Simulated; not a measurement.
Structure data:

```
Eu Cu O
1.0
     3.63000    0.00000    0.00000
    -1.81500    3.14367    0.00000
     0.00000    0.00000   17.07000
Eu Cu O
3 3 6
Direct
  0.66667 0.33333 0.83333
  0.33333 0.66667 0.16667
  0.00000 0.00000 0.50000
  0.00000 0.00000 0.00000
  0.66667 0.33333 0.33333
  0.33333 0.66667 0.66667
  0.33333 0.66667 0.77467
  0.00000 0.00000 0.89200
  0.00000 0.00000 0.10800
  0.66667 0.33333 0.22533
  0.66667 0.33333 0.44133
  0.33333 0.66667 0.55867
```

> Interpret the file: composition, symmetry and coordination.

Its composition is EuCuO$_{2}$. Space group: R-3m (No. 166). Lattice: rhombohedral (trigonal R). The arrangement is known as delafossite (3R) type. Atoms per cell: 12 (3 Eu, 3 Cu, 6 O). Eu is coordinated by six O in a distorted octahedral arrangement at 2.32 Å. Cu is coordinated by two O in a linear arrangement at 1.84 Å. The O atoms are each bonded to three Eu and one Cu in a distorted tetrahedral arrangement (2.32 Å to Eu, 1.84 Å to Cu). The bonds build a three-dimensional framework.

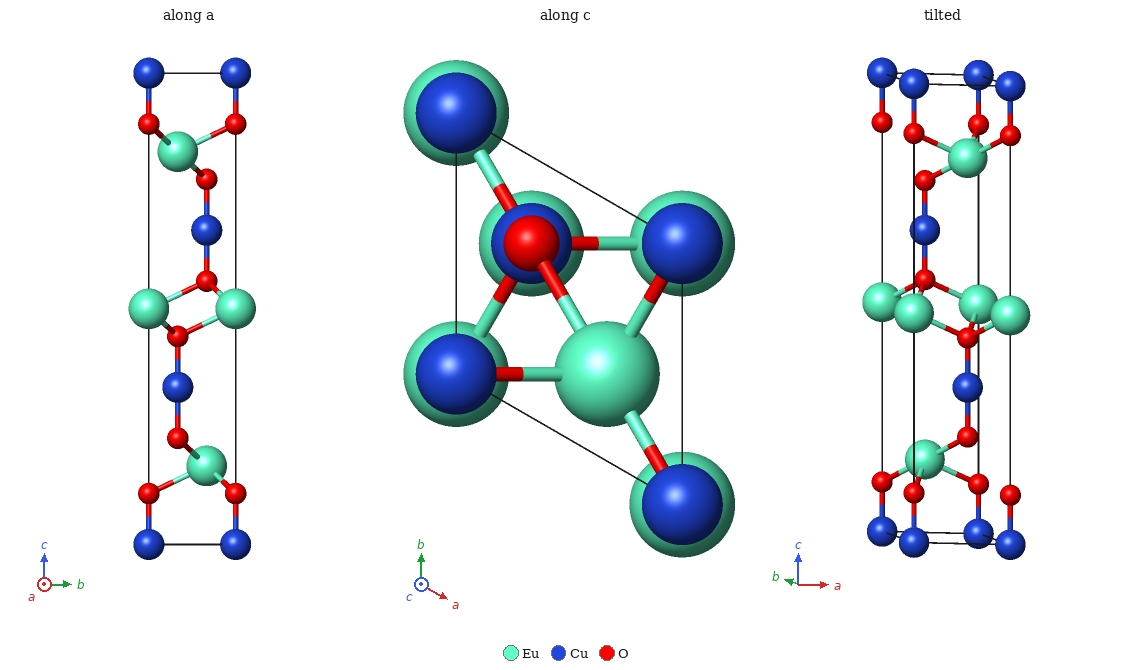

Drawn in the ball-and-stick manner and seen along the a axis, along the c axis and slightly off an axis. The lines enclose the conventional unit cell; boundary atoms appear with their images.

Starting structure: a structure as deposited in the Crystallography Open Database. Earlier steps of the study may have refined or changed the cell and positions. It was run through an electronic-structure code as a DFT input.

At this level of theory the cell isn't at rest (force components up to 1.0 eV/Å), so its distances can differ from those at equilibrium, the more so the softer the solid.

The run behind this (4 atoms in its input) took 16 s of wall time on 2 threads of Arm Neoverse V2, with a peak memory of 0.54 GiB. Command: `dft run input.yaml --threads 2 --pin off --max-ram 6144MiB --backend cpu --events-out ev --progress --plain --runs-dir out`. The host was shared, and the program was a development build.
